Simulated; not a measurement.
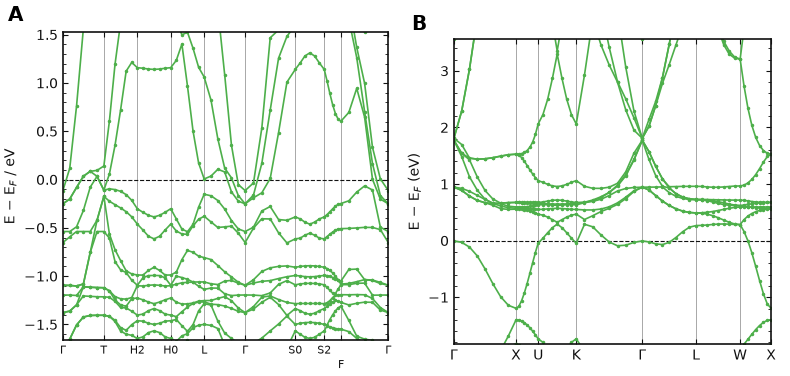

Two computed band structures (energies from the Fermi level, put mid-gap where there is a gap).

Match each plot to its system.
1. CeN, space group Fm-3m (No. 225), 2 atoms in the cell, a structure borrowed from another compound; r2SCAN, no spin polarisation, the program
2. Ni$_{3}$Pb$_{2}$S$_{2}$, space group R-3m, 7 atoms in the cell; PBE, no spin polarisation, the program

Answer. A is 2 (Ni$_{3}$Pb$_{2}$S$_{2}$: metal, path Γ–T–H2–H0–L–Γ–S0–S2–F–Γ); B is 1 (CeN: metal, path Γ–X–U–K–Γ–L–W–X).

Timing: of two timed runs behind this (inputs of 2 to 7 atoms), the shorter needed 12 s of wall time and the longer 2.2 min, on one thread (processor not recorded). The program was a development build.
